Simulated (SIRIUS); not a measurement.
**BiTe: 7 runs along one coordinate**

System: BiTe (Fm-3m, 2 atoms in the cell).
Method: Kohn-Sham DFT of a periodic cell, PBEsol, dojo-sr-pbesol-0.4.1-standard, no spin polarisation (SIRIUS 7.10.0).

The 7 runs differ only in the geometry, by an even scaling of the cell at fixed fractional positions. The structure derives from an entry of the Crystallography Open Database.

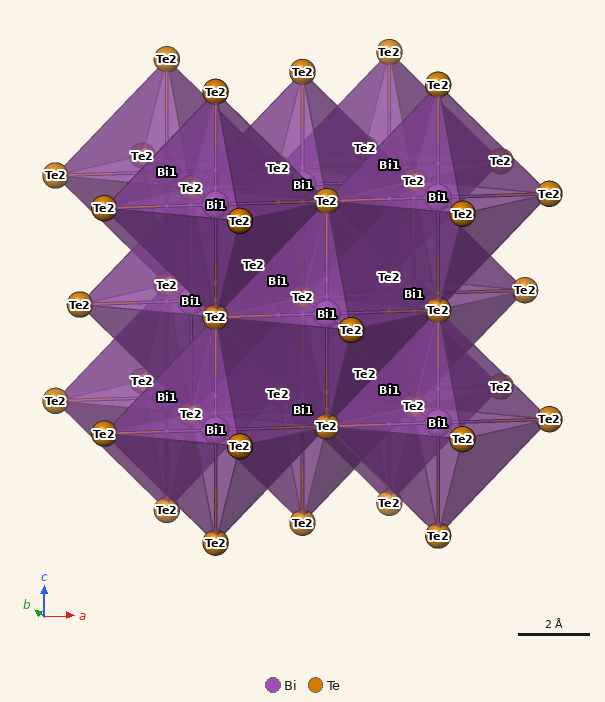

Figure 1. The structure of run 4 (polyhedral view of the cell 4 times as large as that of the calculation, set on its symmetry axes, seen slightly off an axis; polyhedra are completed across the faces of the cell; atoms are numbered from 1 in the order of the input).

## Input of run 4
```
{
  "control": {
    "processing_unit": "cpu",
    "verbosity": 2,
    "num_bands_to_print": 24,
    "print_forces": true,
    "print_stress": true
  },
  "parameters": {
    "electronic_structure_method": "pseudopotential",
    "xc_functionals": ["XC_GGA_X_PBE_SOL", "XC_GGA_C_PBE_SOL"],
    "gk_cutoff": 9.0,
    "pw_cutoff": 18.0,
    "ngridk": [7, 7, 7],
    "shiftk": [0, 0, 0],
    "smearing": "fermi_dirac",
    "smearing_width": 0.0018374661,
    "num_bands": 24,
    "num_mag_dims": 0,
    "num_dft_iter": 100,
    "energy_tol": 1e-08,
    "density_tol": 1e-06
  },
  "iterative_solver": {
    "type": "davidson",
    "min_tolerance": 1e-09,
    "tolerance_scale": [0.1, 0.25]
  },
  "mixer": {
    "type": "anderson",
    "beta": 0.7,
    "max_history": 8
  },
  "settings": {
    "tol_ne": 1e-10,
    "pseudo_grid_cutoff": 6.5
  },
  "unit_cell": {
    "lattice_vectors": [
      [0.0, 6.113264013164, 6.113264013164],
      [6.113264013164, 0.0, 6.113264013164],
      [6.113264013164, 6.113264013164, 0.0]
    ],
    "atom_coordinate_units": "lattice",
    "atom_types": ["Bi", "Te"],
    "atom_files": {
      "Bi": "Bi.json",
      "Te": "Te.json"
    },
    "atoms": {
      "Bi": [
        [0.0, 0.0, 0.0]
      ],
      "Te": [
        [0.5, 0.5, 0.5]
      ]
    }
  }
}
```

Command:
```bash
upf_to_json Bi.upf
upf_to_json Te.upf
OMP_NUM_THREADS=1 sirius.scf --input=sirius.json --output=out.json --task=0
```

Run 5 differs from it as follows:
```diff
-      [0.0, 6.113264013164, 6.113264013164],
-      [6.113264013164, 0.0, 6.113264013164],
-      [6.113264013164, 6.113264013164, 0.0]
+      [0.0, 6.153750385137, 6.153750385137],
+      [6.153750385137, 0.0, 6.153750385137],
+      [6.153750385137, 6.153750385137, 0.0]
```

## Results, with one run withheld

| run | volume per atom (Å³) | free energy per atom, from the lowest run given (meV) | pressure (GPa) |
| --- | --- | --- | --- |
| 1 | 31.824 | 5.25 | 1.82 |
| 2 | 32.501 | 0.17 | 0.59 |
| 3 | 33.178 | 0.00 | −0.51 |
| 4 | 33.855 | 4.23 | −1.50 |
| 5 | 34.532 | ? | ? |
| 6 | 35.209 | 24.06 | −3.16 |
| 7 | 35.886 | 38.87 | −3.86 |

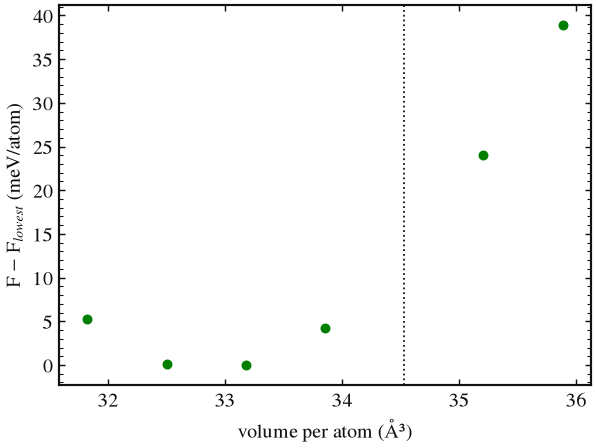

Figure 2. Free energy per atom of the runs given; the dotted line marks run 5.

Fit the runs given and predict run 5.

A cubic polynomial in V^(−2/3) (the Birch–Murnaghan form), fitted to the 6 runs given, misses them by under 0.01 meV per atom. With x = V^(−2/3) − 0.09586 Å⁻², it reads F = 2.8469 − 4140.3 x + 1.2764e+06 x² + 2.987e+06 x³ (meV per atom). At run 5 it gives 12.39 meV per atom, and the run itself gives 12.39. The slope of the fit gives a pressure −dF/dV of −2.36 GPa there, and the run prints −2.37 GPa. The fit has its minimum at 32.861 Å³ per atom, where V d²F/dV² gives 53.2 GPa: the bulk modulus at this level, since symmetry fixes the shape and the positions.

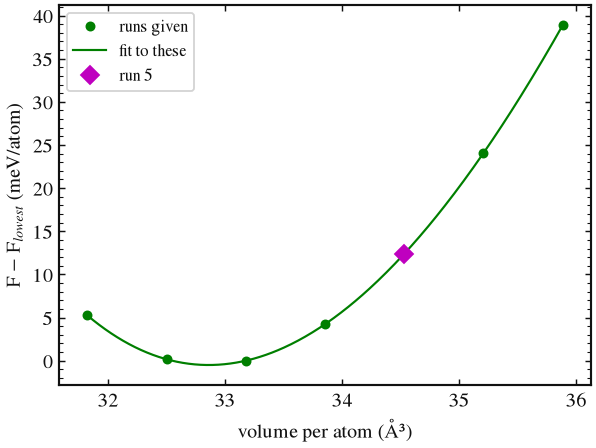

Figure 3. The fit and the withheld run.

## Some lines of the output (run 5)
```
[...]
[find] Efermi                         :       0.35247051
[find] Total energy                   :    -186.61097377 (Ha),    -373.22194755 (Ry)
[find] Free energy (E-TS)             :    -186.61173792 (Ha),    -373.22347583 (Ry)
[find] Efermi                         :       0.35250272
[find] Total energy                   :    -186.61097393 (Ha),    -373.22194787 (Ry)
[find] Free energy (E-TS)             :    -186.61173819 (Ha),    -373.22347638 (Ry)
[find] Efermi                         :       0.35251505
[find] Total energy                   :    -186.61097406 (Ha),    -373.22194811 (Ry)
[find] Free energy (E-TS)             :    -186.61173824 (Ha),    -373.22347648 (Ry)
[find] Efermi                         :       0.35251720
[find] Total energy                   :    -186.61097406 (Ha),    -373.22194812 (Ry)
[find] Free energy (E-TS)             :    -186.61173825 (Ha),    -373.22347650 (Ry)
[find] Efermi                         :       0.35251742
[find] Efermi                         :       0.35251760
```

Notes: Spin–orbit coupling is left out, which matters for Bi.

Cost: 7 timed runs behind this (PBEsol single point; inputs of 2 atoms) took 63 to 68 s of wall time each (median 66 s), on one thread of Arm Neoverse V1. The hosts were shared with other jobs, which can slow a run.
